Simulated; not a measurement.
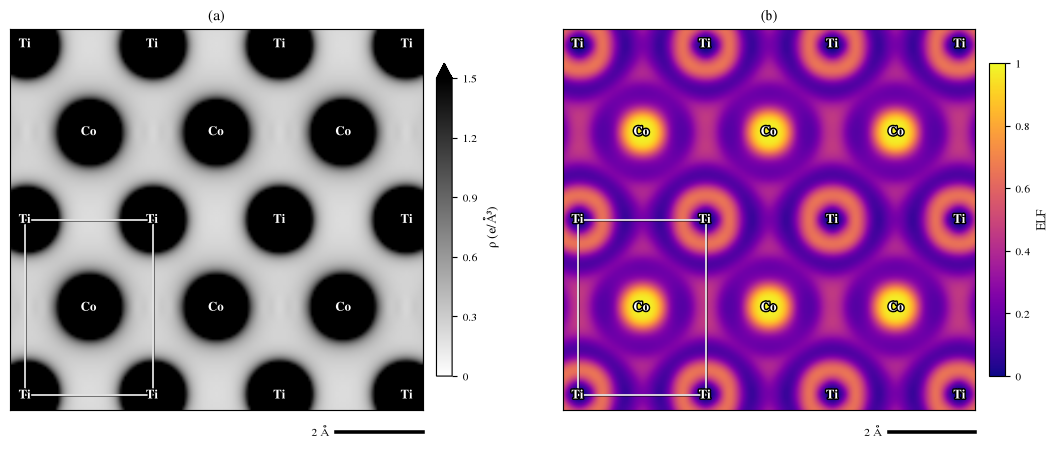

Figure 1: TiCo. (a) valence electron density; (b) electron localisation function on the (011) plane of the conventional cell.

Space group P4/mmm; a structure from a database of computed crystals, not necessarily the ambient phase; changed on purpose from its base cell (strain +0.000 along x and y, -0.050 along z, atoms carried along); computed pressure about 10 GPa in this cell; the program warned that a starting moment wasn't kept; spin-polarised, but the moments vanished.

These are results of DFT PBEsol, scalar-relativistic, plane waves, PAW, not measurements.

**Read the bonding off the picture.**

- The section cuts through Ti and Co sites.
- Ti–Co (2.50 Å): the density is about 0.33 e/Å³ at the midpoint; the ELF is about 0.25 at the midpoint (no localised pair shows between them).
- Between the atoms the lowest density in this plane is 0.2 e/Å³.
- The features right at Ti and Co lie inside the PAW spheres, where the map follows smoothed inner orbitals and isn't to be read closely.

**Metal or insulator at this level of theory?**

It has no gap at the Fermi level at this level of theory.

Run time: the PBEsol single point behind this (2 atoms in its input) took 57 s of wall time on 2 threads of Intel Xeon 6975P-C (Granite Rapids), with a peak memory of 0.86 GiB. Launch command: `dft run input.yaml --threads 2 --pin off --max-ram 5120MiB --backend cpu --events-out ev --progress --plain --runs-dir out`. The host was shared, and the program was a development build.
